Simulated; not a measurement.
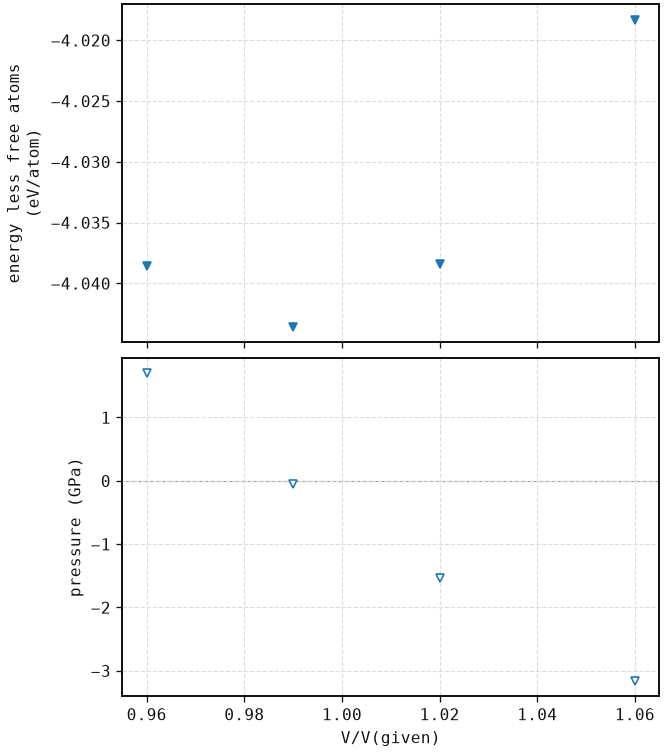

The picture above shows the energy less free atoms and pressure against V/V(given) for Bi₂Te₃, space group R-3m (No. 166).

Cell as given: a = 10.476 Å, b = 10.476 Å, c = 10.476 Å, α = 24.17°, β = 24.17°, γ = 24.17°; 5 atoms.

Calculation: periodic Kohn-Sham DFT of a crystal at fixed atoms, scaled to the stated factor times the given cell; pressure positive in compression, energy less spherical unpolarised free atoms. Level: PBEsol, no spin-orbit coupling.

- method: all-electron LAPW
- relativity: scalar
- k mesh: 7×7×7
- occupations: Fermi–Dirac
- smearing width: 0.08 eV
- basis error target: 1 (meV/atom)
- nucleus: Gaussian

V(given) is 33.87 Å³/atom.

At which V/V(given) is the energy less free atoms least?

Answer. The lowest computed point is at V/V(given) 0.99 (−4.0436 eV/atom).

How does the pressure vary with V/V(given)?

Answer. It falls from 1.697 GPa at V/V(given) 0.96 to −3.161 GPa at 1.06, and changes sign near 0.99.

Caveats: no spin-orbit coupling on heavy atoms; small gap, it may come from the mesh; the atomic fractions, and in a volume scan the shape, are frozen while scaling, which makes layered, chain and framework solids too stiff.

Cost: 4 timed runs behind this (inputs of 5 atoms) needed 85 s to 1.7 min of wall time each, on 2 threads of Arm Neoverse V1. Launch command: `dft run input.yaml --threads 2 --pin off --max-ram 8192MiB --backend cpu --events-out ev --progress --plain --runs-dir out`. The hosts were shared, so the times are rough. The program was a development build.
